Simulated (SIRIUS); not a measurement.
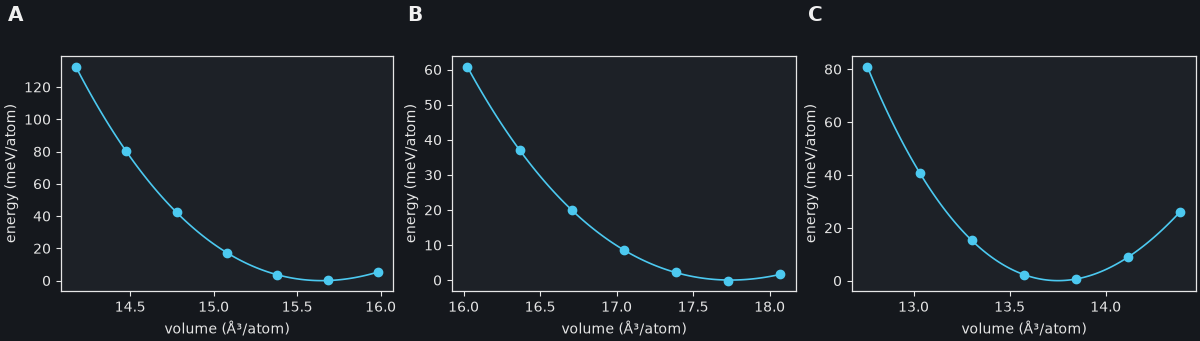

Each panel shows the energy against volume for one of these solids: Ag, Fm-3m (No. 225); Pt, Fm-3m (No. 225); Ru, P6_3/mmc (No. 194).

Computed with SIRIUS 7.12.0: all-electron LAPW DFT, no spin polarisation; energies at scaled volumes of the given cell, shape and fractions fixed, counted from the fit's minimum, third-order Birch-Murnaghan fit. Level: PBE.

> Match the panels to the solids.

A is Pt (energy from 0 meV/atom to 132 meV/atom, V0 15.65 Å³/atom, B0 248 GPa); B is Ag (energy from −0.15 meV/atom to 60.79 meV/atom, V0 17.74 Å³/atom, B0 91 GPa); C is Ru (energy from 0.60 meV/atom to 80.89 meV/atom, V0 13.75 Å³/atom, B0 311 GPa).

For Pt, limits of the calculation: spin-orbit coupling left out, heavy elements.

For Ru, limits of the calculation: the atomic fractions, and in a volume scan the shape, are frozen while scaling, which makes layered, chain and framework solids too stiff.

Timing: 3 timed runs behind this (PBE equation of state) took 2.4 to 4.4 min of wall time each, on one thread of various Arm Neoverse and Intel Xeon processors. The hosts were shared with other jobs, which can slow a run.
